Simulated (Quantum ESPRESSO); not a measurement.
**Relaxation of cell and atoms of TiO2 (part 2 of 3)**

TiO2 (I4₁/amd, 6 atoms in the cell); Kohn-Sham DFT of a periodic cell, vdW-DF3-opt1, PseudoDojo 0.4.1 SR PBE standard, no spin polarisation (Quantum ESPRESSO 7.5); cutoff 1142.88 eV, 4×4×4 k-mesh, fermi-dirac of 0.05 eV. The structure derives from an entry of the Crystallography Open Database.

Geometry of the input (Å; fractional positions):
```
-1.8921  1.8921  4.7573
1.8921  -1.8921  4.7573
1.8921  1.8921  -4.7573
Ti 0.7500  0.2500  0.5000
Ti 0.0000  0.0000  0.0000
O  0.7919  0.7919  0.0000
O  0.5419  0.0419  0.5000
O  0.9581  0.4581  0.5000
O  0.2081  0.2081  0.0000
```

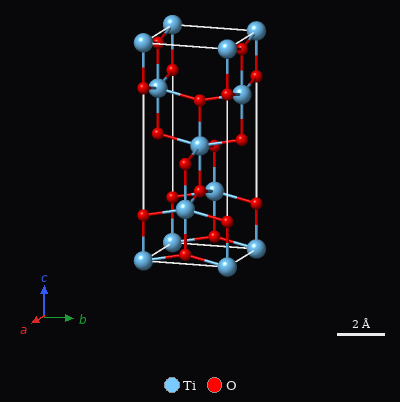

**Figure 1.** The structure (ball-and-stick view of the cell 2 times as large as that of the calculation, set on its symmetry axes, seen slightly off an axis).

What the program printed, continued:
```
   -49.0719 -49.0719 -25.4282 -25.4282 -25.4059 -25.4059 -25.2838 -25.2838
    -9.8566  -9.8566  -9.2159  -9.2159   3.4052   3.4052   3.4470   3.4470
     5.0770   5.0770   5.7785   5.7785   5.8757   5.8757   7.0203   7.0203
     9.6444   9.6444  10.9718  10.9718  11.4309  11.4309  12.2043  12.2043
    13.0607

     the Fermi energy is     8.2359 ev

!    total energy              =    -370.53965680 Ry
     estimated scf accuracy    <          4.8E-10 Ry
     smearing contrib. (-TS)   =      -0.00000000 Ry
     internal energy E=F+TS    =    -370.53965680 Ry

     The total energy is F=E-TS. E is the sum of the following terms:
     one-electron contribution =    -158.36797280 Ry
     hartree contribution      =     100.35372544 Ry
     xc contribution           =     -68.34854009 Ry
     ewald contribution        =    -244.17686935 Ry

     convergence has been achieved in  15 iterations

     Forces acting on atoms (cartesian axes, Ry/au):

     atom    1 type  1   force =     0.00000000   -0.00000000   -0.00000000
     atom    2 type  1   force =    -0.00000000    0.00000000    0.00000000
     atom    3 type  2   force =     0.00000000    0.00000000   -0.00196450
     atom    4 type  2   force =     0.00000000    0.00000000   -0.00196450
     atom    5 type  2   force =    -0.00000000   -0.00000000    0.00196450
     atom    6 type  2   force =     0.00000000   -0.00000000    0.00196450

     Total force =     0.003929     Total SCF correction =     0.000005

     Computing stress (Cartesian axis) and pressure

          total   stress  (Ry/bohr**3)                   (kbar)     P=       -3.56
  -0.00004633  -0.00000000  -0.00000000           -6.82       -0.00       -0.00
  -0.00000000  -0.00004633  -0.00000000           -0.00       -6.82       -0.00
  -0.00000000   0.00000000   0.00002000           -0.00        0.00        2.94

     BFGS Geometry Optimization
     Energy error            =      7.0E-05 Ry
     Gradient error          =      2.0E-03 Ry/Bohr
     Cell gradient error     =      6.8E+00 kbar

     number of scf cycles    =   1
     number of bfgs steps    =   0

     enthalpy           new  =    -370.5396568026 Ry

     new trust radius        =       0.0049666732 bohr
     new conv_thr            =       0.0000000012 Ry

     new unit-cell volume =    458.89766 a.u.^3 (    68.00162 Ang^3 )
     density =      3.90046 g/cm^3

CELL_PARAMETERS (alat= 10.31451020)
  -0.346251013   0.346251013   0.872022960
   0.346251013  -0.346251013   0.872022960
   0.346251013   0.346251013  -0.872022960

ATOMIC_POSITIONS (alat)
Ti               0.0000000000        0.3462510127        0.4360114799
Ti              -0.0000000000        0.0000000000        0.0000000000
O               -0.0000000000       -0.0000000000        1.3809194093
O                0.0000000000        0.3462510127        0.0728849694
O                0.0000000000        0.3462510127        0.7991379906
O               -0.0000000000       -0.0000000000        0.3631265106

     NEW-OLD atomic charge density approx. for the potential
     New effective cutoffs (rho, wfc):  336.52   84.18

     Self-consistent Calculation

     iteration #  1     ecut=    84.00 Ry     beta= 0.50
     Davidson diagonalization with overlap
     ethr =  1.00E-06,  avg # of iterations =  3.0

     Threshold (ethr) on eigenvalues was too large:
     Diagonalizing with lowered threshold

     Davidson diagonalization with overlap
     ethr =  1.46E-08,  avg # of iterations =  3.2

     total energy              =    -370.53970186 Ry
     estimated scf accuracy    <       0.00000743 Ry

     iteration #  2     ecut=    84.00 Ry     beta= 0.50
     Davidson diagonalization with overlap
     ethr =  1.55E-08,  avg # of iterations =  2.0

     total energy              =    -370.53970223 Ry
     estimated scf accuracy    <       0.00000086 Ry

     iteration #  3     ecut=    84.00 Ry     beta= 0.50
     Davidson diagonalization with overlap
     ethr =  1.79E-09,  avg # of iterations =  2.5

     total energy              =    -370.53970233 Ry
     estimated scf accuracy    <       0.00000064 Ry

     iteration #  4     ecut=    84.00 Ry     beta= 0.50
     Davidson diagonalization with overlap
     ethr =  1.34E-09,  avg # of iterations =  2.0

     total energy              =    -370.53970244 Ry
     estimated scf accuracy    <       0.00000002 Ry

     iteration #  5     ecut=    84.00 Ry     beta= 0.50
     Davidson diagonalization with overlap
     ethr =  3.69E-11,  avg # of iterations =  4.9

     total energy              =    -370.53970244 Ry
     estimated scf accuracy    <          2.1E-09 Ry

     iteration #  6     ecut=    84.00 Ry     beta= 0.50
     Davidson diagonalization with overlap
     ethr =  4.32E-12,  avg # of iterations =  2.0

     End of self-consistent calculation

          k = 0.0000 0.0000 0.0000 (  5979 PWs)   bands (ev):

   -49.0713 -49.0093 -25.5955 -25.3515 -25.3515 -25.2784 -25.2784 -25.1915
   -10.4344  -9.4111  -9.2521  -8.9213   3.2181   3.3455   3.3455   3.7066
     5.0773   5.0773   5.1357   6.3941   6.3986   6.3986   6.6973   6.6973
     9.3079  10.0689  11.2053  11.2053  11.2431  11.2431  12.3376  12.6076
    12.6140

          k = 0.3610 0.3610 0.0000 (  5957 PWs)   bands (ev):

   -49.0599 -49.0161 -25.5895 -25.4429 -25.3831 -25.3340 -25.2729 -25.1860
    -9.8855  -9.1069  -9.0218  -8.7714   2.5712   2.8474   3.0533   3.8959
     4.2796   4.6157   4.7469   5.1732   5.3335   6.2105   6.5564   6.9273
    10.1938  10.3546  10.7319  10.9639  10.9935  11.5550  13.0826  13.9983
    14.0924

          k =-0.7220-0.7220-0.0000 (  5962 PWs)   bands (ev):

   -49.0357 -49.0357 -25.5548 -25.5548 -25.4007 -25.4007 -25.2277 -25.2277
    -9.0411  -9.0411  -8.6954  -8.6954   2.6789   2.6789   2.9336   2.9336
     3.3350   3.3350   4.5034   4.5034   5.0773   5.0773   7.1411   7.1411
    10.5716  10.5716  11.0544  11.0544  12.1527  12.1527  13.8233  13.8233
    14.7276

          k = 0.3610 0.0000 0.1433 (  5976 PWs)   bands (ev):

   -49.0637 -49.0146 -25.5810 -25.4186 -25.3563 -25.3032 -25.2702 -25.1994
   -10.1428  -9.2690  -9.1497  -8.8514   2.6779   3.2311   3.4000   3.6692
     4.5698   4.9997   5.3280   5.4799   5.8077   6.3628   6.3801   6.6461
    10.1810  10.4548  10.5531  10.8288  11.0975  11.5412  12.5921  13.1130
    13.5149

          k = 0.7220 0.3610 0.1433 (  5969 PWs)   bands (ev):

   -49.0478 -49.0259 -25.5683 -25.5021 -25.3941 -25.3592 -25.2537 -25.2111
    -9.5176  -9.0119  -8.8201  -8.7928   2.6469   2.7342   2.9357   3.3154
     3.8017   4.0633   4.5937   4.8450   5.0659   6.1633   6.6050   6.8869
    10.3656  10.4726  10.8701  11.0055  11.6689  11.8210  13.2945  13.8933
    14.5034

          k =-0.7220-0.0000-0.2867 (  5978 PWs)   bands (ev):

   -49.0535 -49.0225 -25.5658 -25.4859 -25.3602 -25.3149 -25.2629 -25.2197
    -9.8682  -9.1813  -8.9104  -8.8182   2.6776   2.9019   3.4737   3.4933
     3.7004   4.9587   5.0934   5.1860   5.1870   6.2004   6.3190   6.5279
    10.4573  10.7689  10.7920  10.9013  11.5310  11.7093  12.7185  13.3539
    13.8549

          k =-0.3610 0.3610-0.2867 (  5980 PWs)   bands (ev):

   -49.0535 -49.0225 -25.5548 -25.4614 -25.3909 -25.3291 -25.2592 -25.2146
    -9.7516  -9.1494  -9.0622  -8.8375   2.5801   2.7757   3.4200   3.6489
     4.0956   4.6556   4.8228   4.9949   5.6475   6.2677   6.4256   6.9022
    10.1766  10.5415  10.6025  10.8187  11.1859  11.4086  12.9723  13.7415
    14.2749

          k = 0.7220 0.7220 0.2867 (  5936 PWs)   bands (ev):

   -49.0357 -49.0357 -25.5548 -25.5548 -25.4007 -25.4007 -25.2277 -25.2277
    -9.0409  -9.0409  -8.6956  -8.6956   2.8014   2.8014   2.8771   2.8771
     3.3064   3.3064   4.1601   4.1601   5.5568   5.5568   6.9393   6.9393
    10.8094  10.8094  10.8338  10.8338  12.1479  12.1479  13.8137  13.8137
    14.7505

          k =-0.0000-0.0000 0.2867 (  5978 PWs)   bands (ev):

   -49.0623 -49.0184 -25.5381 -25.3652 -25.3652 -25.2645 -25.2645 -25.2526
   -10.2576  -9.4520  -9.3227  -9.0118   3.3848   3.3893   3.3893   3.4954
     5.0888   5.0888   5.5478   6.0516   6.0914   6.0914   6.9316   6.9316
     9.4128   9.9503  11.0553  11.0553  11.3997  11.3997  12.1784  12.4893
    12.7203

          k =-1.4440-0.3610-0.1433 (  5994 PWs)   bands (ev):

   -49.0502 -49.0282 -25.5098 -25.4368 -25.3684 -25.3151 -25.2579 -25.2439
    -9.8947  -9.3837  -9.2016  -8.9608   2.6133   3.4580   3.5207   3.6401
     4.5631   4.8846   4.9423   5.6896   5.7966   6.4573   6.5002   6.5483
    10.0380  10.5747  10.6044  10.7717  10.9875  11.6156  12.4598  13.1983
    13.2855

          k = 0.0000 0.7220 0.0000 (  5988 PWs)   bands (ev):

   -49.0535 -49.0225 -25.5743 -25.4667 -25.3602 -25.3331 -25.2629 -25.2121
    -9.8698  -9.1801  -8.8790  -8.8495   2.6760   2.9180   3.3201   3.4715
     4.0658   4.4936   5.0088   5.1365   5.9913   6.0312   6.2517   6.3195
    10.5836  10.6218  10.8523  10.8974  11.5925  11.6704  12.7183  13.3471
    13.7735

          k =-1.0830-0.3610-0.0000 (  5976 PWs)   bands (ev):

   -49.0380 -49.0380 -25.4956 -25.4956 -25.3671 -25.3671 -25.2430 -25.2430
    -9.4377  -9.4377  -8.9704  -8.9704   2.6427   2.6427   3.6724   3.6724
     4.3071   4.3071   4.8292   4.8292   5.9159   5.9159   6.7629   6.7629
    10.3143  10.3143  10.7753  10.7753  11.2477  11.2477  13.2452  13.2452
    14.4121

          k =-1.4440-1.4440-0.5734 (  6014 PWs)   bands (ev):

   -49.0404 -49.0404 -25.3971 -25.3971 -25.3759 -25.3759 -25.2537 -25.2537
    -9.8380  -9.8380  -9.1968  -9.1968   3.4356   3.4356   3.4660   3.4660
     5.1033   5.1033   5.8011   5.8011   5.8961   5.8961   7.0454   7.0454
     9.6747   9.6747  11.0053  11.0053  11.4594  11.4594  12.2490  12.2490
    13.0940

     the Fermi energy is     8.2872 ev

!    total energy              =    -370.53970244 Ry
     estimated scf accuracy    <          1.4E-10 Ry
     smearing contrib. (-TS)   =      -0.00000000 Ry
     internal energy E=F+TS    =    -370.53970244 Ry

     The total energy is F=E-TS. E is the sum of the following terms:
     one-electron contribution =    -158.02181914 Ry
     hartree contribution      =     100.22855188 Ry
     xc contribution           =     -68.35545553 Ry
     ewald contribution        =    -244.39097965 Ry

     convergence has been achieved in   6 iterations

     Forces acting on atoms (cartesian axes, Ry/au):

     atom    1 type  1   force =     0.00000000    0.00000000    0.00000000
     atom    2 type  1   force =     0.00000000    0.00000000    0.00000000
     atom    3 type  2   force =     0.00000000    0.00000000   -0.00093645
     atom    4 type  2   force =     0.00000000    0.00000000   -0.00093645
     atom    5 type  2   force =    -0.00000000   -0.00000000    0.00093645
     atom    6 type  2   force =    -0.00000000   -0.00000000    0.00093645

     Total force =     0.001873     Total SCF correction =     0.000015

     Computing stress (Cartesian axis) and pressure

          total   stress  (Ry/bohr**3)                   (kbar)     P=       -0.23
  -0.00001017   0.00000000   0.00000000           -1.50        0.00        0.00
   0.00000000  -0.00001017   0.00000000            0.00       -1.50        0.00
  -0.00000000   0.00000000   0.00001574           -0.00        0.00        2.31

     Energy error            =      4.6E-05 Ry
     Gradient error          =      9.4E-04 Ry/Bohr
     Cell gradient error     =      2.3E+00 kbar

     number of scf cycles    =   2
     number of bfgs steps    =   1

     enthalpy           old  =    -370.5396568026 Ry
     enthalpy           new  =    -370.5397024446 Ry

     CASE: enthalpy          _new < enthalpy          _old

     new trust radius        =       0.0025736558 bohr
     new conv_thr            =            2.8E-11 Ry

     new unit-cell volume =    458.77170 a.u.^3 (    67.98295 Ang^3 )
     density =      3.90154 g/cm^3

CELL_PARAMETERS (alat= 10.31451020)
  -0.346099553   0.346099553   0.872546790
   0.346099553  -0.346099553   0.872546790
   0.346099553   0.346099553  -0.872546790

ATOMIC_POSITIONS (alat)
Ti              -0.0000000000        0.3460995528        0.4362733950
Ti               0.0000000000        0.0000000000        0.0000000000
O                0.0000000000        0.0000000000        1.3816054085
O                0.0000000000        0.3460995528        0.0727852234
O               -0.0000000000        0.3460995528        0.7997615667
O               -0.0000000000       -0.0000000000        0.3634881717

     NEW-OLD atomic charge density approx. for the potential
     New effective cutoffs (rho, wfc):  336.77   84.26

     Self-consistent Calculation

     iteration #  1     ecut=    84.00 Ry     beta= 0.50
     Davidson diagonalization with overlap
     ethr =  1.00E-06,  avg # of iterations =  3.0

     Threshold (ethr) on eigenvalues was too large:
     Diagonalizing with lowered threshold

     Davidson diagonalization with overlap
     ethr =  5.97E-09,  avg # of iterations =  3.1

     total energy              =    -370.53970905 Ry
     estimated scf accuracy    <       0.00000332 Ry

     iteration #  2     ecut=    84.00 Ry     beta= 0.50
     Davidson diagonalization with overlap
     ethr =  6.92E-09,  avg # of iterations =  2.0

     total energy              =    -370.53970923 Ry
     estimated scf accuracy    <       0.00000029 Ry

     iteration #  3     ecut=    84.00 Ry     beta= 0.50
     Davidson diagonalization with overlap
     ethr =  5.94E-10,  avg # of iterations =  2.8

     total energy              =    -370.53970927 Ry
     estimated scf accuracy    <       0.00000005 Ry

     iteration #  4     ecut=    84.00 Ry     beta= 0.50
     Davidson diagonalization with overlap
     ethr =  1.06E-10,  avg # of iterations =  3.1

     total energy              =    -370.53970928 Ry
     estimated scf accuracy    <          8.6E-09 Ry

     iteration #  5     ecut=    84.00 Ry     beta= 0.50
     Davidson diagonalization with overlap
     ethr =  1.79E-11,  avg # of iterations =  2.2

     total energy              =    -370.53970928 Ry
     estimated scf accuracy    <          1.6E-10 Ry

     iteration #  6     ecut=    84.00 Ry     beta= 0.50
     Davidson diagonalization with overlap
     ethr =  3.32E-13,  avg # of iterations =  4.5

     End of self-consistent calculation

          k = 0.0000 0.0000 0.0000 (  5979 PWs)   bands (ev):

   -49.0667 -49.0048 -25.5899 -25.3471 -25.3471 -25.2743 -25.2743 -25.1867
   -10.4301  -9.4086  -9.2501  -8.9201   3.2251   3.3558   3.3558   3.7040
     5.0846   5.0846   5.1455   6.3959   6.3991   6.3991   6.7018   6.7018
     9.3142  10.0727  11.2080  11.2080  11.2466  11.2466  12.3496  12.6039
    12.6248

          k = 0.3612 0.3612 0.0000 (  5957 PWs)   bands (ev):

   -49.0553 -49.0116 -25.5841 -25.4383 -25.3789 -25.3301 -25.2689 -25.1815
    -9.8796  -9.1022  -9.0187  -8.7687   2.5775   2.8527   3.0587   3.8949
     4.2826   4.6161   4.7481   5.1753   5.3427   6.2175   6.5578   6.9343
    10.1968  10.3583  10.7380  10.9658  10.9998  11.5608  13.0774  14.0114
    14.0852

          k =-0.7223-0.7223-0.0000 (  5962 PWs)   bands (ev):

   -49.0311 -49.0311 -25.5499 -25.5499 -25.3969 -25.3969 -25.2236 -25.2236
    -9.0337  -9.0337  -8.6912  -8.6912   2.6821   2.6821   2.9342   2.9342
     3.3354   3.3354   4.5071   4.5071   5.0770   5.0770   7.1488   7.1488
    10.5767  10.5767  11.0595  11.0595  12.1620  12.1620  13.8169  13.8169
    14.7424

          k = 0.3612 0.0000 0.1433 (  5976 PWs)   bands (ev):

   -49.0590 -49.0102 -25.5756 -25.4142 -25.3519 -25.2992 -25.2661 -25.1948
   -10.1380  -9.2661  -9.1467  -8.8489   2.6836   3.2370   3.4104   3.6697
     4.5711   5.0055   5.3357   5.4838   5.8109   6.3661   6.3807   6.6502
    10.1875  10.4622  10.5568  10.8306  11.0999  11.5453  12.5926  13.1228
    13.5216

          k = 0.7223 0.3612 0.1433 (  5969 PWs)   bands (ev):

   -49.0432 -49.0214 -25.5631 -25.4974 -25.3900 -25.3553 -25.2496 -25.2068
    -9.5118  -9.0060  -8.8165  -8.7884   2.6522   2.7375   2.9374   3.3178
     3.8027   4.0656   4.5975   4.8453   5.0668   6.1663   6.6120   6.8939
    10.3701  10.4762  10.8751  11.0096  11.6771  11.8292  13.2922  13.8887
    14.5151

          k =-0.7223-0.0000-0.2865 (  5978 PWs)   bands (ev):

   -49.0489 -49.0180 -25.5606 -25.4815 -25.3558 -25.3109 -25.2588 -25.2152
    -9.8638  -9.1785  -8.9056  -8.8135   2.6805   2.9033   3.4843   3.4978
     3.7023   4.9625   5.0927   5.1904   5.1931   6.2041   6.3195   6.5304
    10.4651  10.7738  10.7965  10.9065  11.5370  11.7145  12.7214  13.3625
    13.8536

          k =-0.3612 0.3612-0.2865 (  5980 PWs)   bands (ev):

   -49.0489 -49.0180 -25.5494 -25.4567 -25.3868 -25.3251 -25.2552 -25.2102
    -9.7461  -9.1449  -9.0588  -8.8346   2.5861   2.7810   3.4246   3.6512
     4.0988   4.6559   4.8240   4.9965   5.6524   6.2760   6.4283   6.9088
    10.1814  10.5431  10.6084  10.8215  11.1911  11.4152  12.9701  13.7454
    14.2879

          k = 0.7223 0.7223 0.2865 (  5936 PWs)   bands (ev):

   -49.0311 -49.0311 -25.5499 -25.5499 -25.3969 -25.3969 -25.2236 -25.2236
    -9.0335  -9.0335  -8.6914  -8.6914   2.8028   2.8028   2.8801   2.8801
     3.3057   3.3057   4.1647   4.1647   5.5543   5.5543   6.9488   6.9488
    10.8169  10.8169  10.8363  10.8363  12.1574  12.1574  13.8075  13.8075
    14.7653

          k =-0.0000-0.0000 0.2865 (  5978 PWs)   bands (ev):

   -49.0577 -49.0139 -25.5326 -25.3607 -25.3607 -25.2604 -25.2604 -25.2476
   -10.2538  -9.4510  -9.3189  -9.0101   3.3905   3.3995   3.3995   3.4966
     5.0962   5.0962   5.5533   6.0543   6.0928   6.0928   6.9353   6.9353
     9.4187   9.9545  11.0598  11.0598  11.4011  11.4011  12.1861  12.4996
    12.7226

          k =-1.4447-0.3612-0.1433 (  5994 PWs)   bands (ev):

   -49.0456 -49.0237 -25.5046 -25.4321 -25.3639 -25.3107 -25.2538 -25.2396
    -9.8909  -9.3809  -9.1981  -8.9575   2.6188   3.4684   3.5248   3.6437
     4.5663   4.8865   4.9481   5.6921   5.8001   6.4626   6.5018   6.5535
    10.0443  10.5776  10.6126  10.7743  10.9908  11.6180  12.4646  13.1978
    13.2970

          k =-0.0000 0.7223 0.0000 (  5988 PWs)   bands (ev):

   -49.0489 -49.0180 -25.5692 -25.4623 -25.3558 -25.3290 -25.2588 -25.2077
    -9.8654  -9.1773  -8.8740  -8.8448   2.6788   2.9196   3.3243   3.4821
     4.0662   4.4985   5.0123   5.1402   5.9950   6.0327   6.2562   6.3201
    10.5907  10.6279  10.8575  10.9018  11.5968  11.6768  12.7218  13.3540
    13.7740

          k =-1.0835-0.3612 0.0000 (  5976 PWs)   bands (ev):

   -49.0335 -49.0335 -25.4906 -25.4906 -25.3629 -25.3629 -25.2389 -25.2389
    -9.4330  -9.4330  -8.9668  -8.9668   2.6483   2.6483   3.6763   3.6763
     4.3091   4.3091   4.8299   4.8299   5.9204   5.9204   6.7697   6.7697
    10.3191  10.3191  10.7775  10.7775  11.2543  11.2543  13.2460  13.2460
    14.4215

          k =-1.4447-1.4447-0.5730 (  6014 PWs)   bands (ev):
```

Timing: the vdW-DF3-opt1 cell relaxation behind this (6 atoms in its input) needed 6.3 min on one thread of AMD EPYC 7B13 (Zen 3). Command: `OMP_NUM_THREADS=1 pw.x -in pw.in > pw.out`. The host was shared, so the time is rough.
